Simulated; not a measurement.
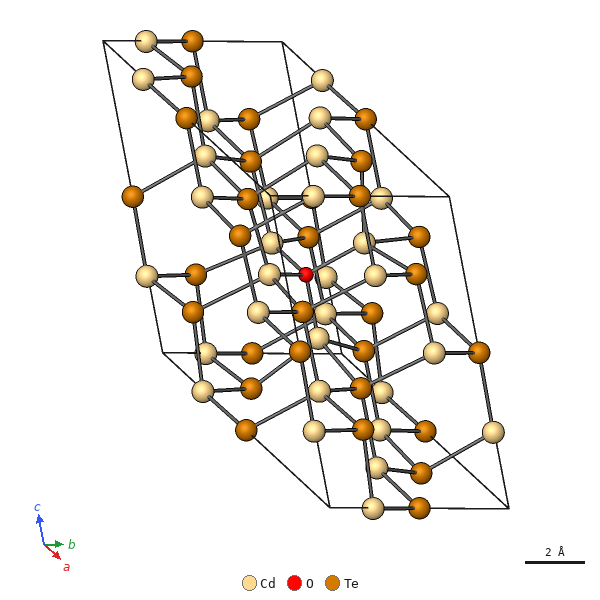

View from a general direction, drawn as a ball-and-stick model. Thin lines show the supercell, with boundary atoms drawn in all their periodic places. The host is CdTe, in a cell of 32 sites, and the cell is neutral.

### Where does the cell differ from the host, and how?

Oxygen on a tellurium site (a substitutional impurity). It is bonded to four Cd in a tetrahedral arrangement at about 2.3 Å.

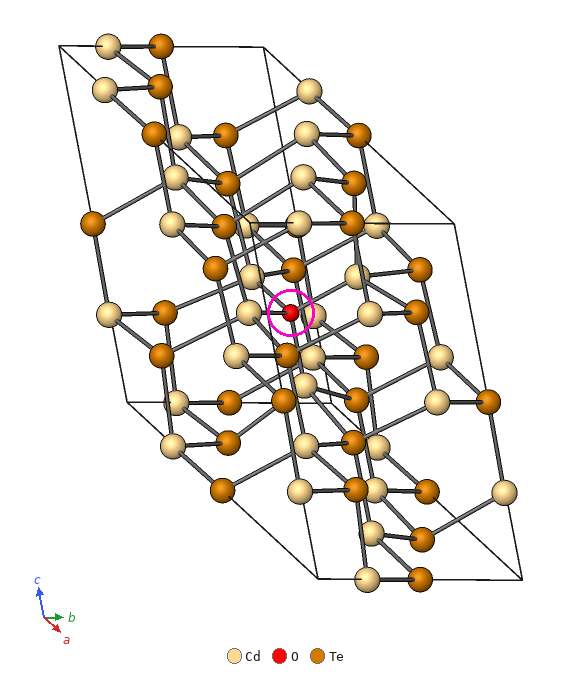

The same cell with a ring at the defect's site.

The atoms were relaxed in the host's cell with DFT PBEsol, scalar-relativistic, plane waves, PAW.

Time and hardware: the PBEsol relaxation behind this (32 atoms in its input) took 1.9 min (wall time) on 8 threads of Arm Neoverse V2, with a peak memory of 3.5 GiB. The machine was shared, and the program was a development build.
